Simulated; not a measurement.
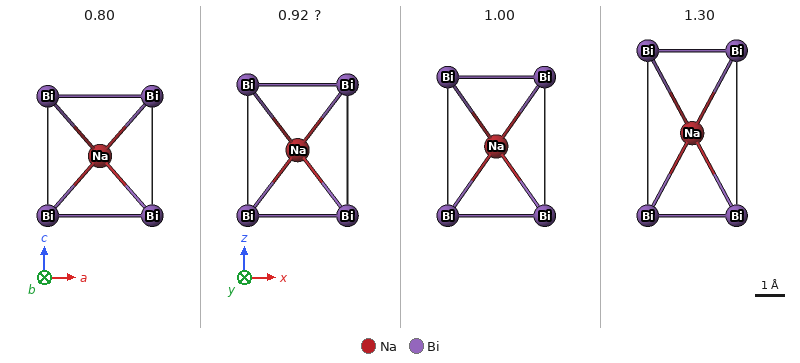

Crystalline NaBi (P4/mmm): the ratio of the cell's length along z to its lengths across, counted as 1 for the reference, is changed at fixed volume (a c/a path), with the atoms kept at their fractional coordinates. x, y and z are the Cartesian axes of the input. Style: ball-and-stick. Shown: the cell of the calculation, along the b axis.

These are results of DFT PBE, scalar-relativistic, plane waves, PAW, not measurements. (plane-wave cutoff 420 eV; k-point mesh 8 × 8 × 6; occupations gaussian; smearing width 0.15 eV; no spin polarisation). Energies (free energies at the smearing named) are counted from the cell as listed in its source, which wasn't relaxed.

| axial ratio over its reference value | E − E(ref) (meV/atom) |
| --- | --- |
| 0.80 | 46.7 |
| 0.85 | 29.5 |
| 0.92 | ? |
| 0.96 | 2.0 |
| 1.00 | 0.0 |
| 1.05 | 7.4 |
| 1.10 | 24.0 |
| 1.20 | 91.0 |
| 1.30 | 190.5 |

One row is withheld. What is its energy?

A straight line between the two neighbours gives 12.0 meV/atom. A cubic through the four nearest rows (0.80, 0.85, 0.96, 1.00) gives, with Lagrange weights, (−0.1400)(46.7) + (0.4655)(29.5) + (0.9545)(2.0) + (−0.2800)(0.0) = 9.1 meV/atom. The calculation gives 10.0 meV/atom, so the cubic is 0.9 meV/atom too low and the straight line 2.0 meV/atom too high, as the curve bends upwards here.

The whole profile:

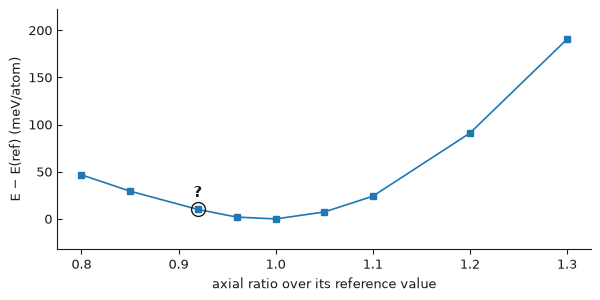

Timing: 9 of the runs behind this (PBE single point; inputs of 2 atoms) took 4.7 to 6.5 s of wall time each (median 5.1 s), on one thread of Arm Neoverse N1. Launch command: `dft run input.yaml --threads 1 --pin off --max-ram 1536MiB --backend cpu --events-out ev --progress --plain --runs-dir out`. The hosts were shared, so the times are rough. The program was a development build.
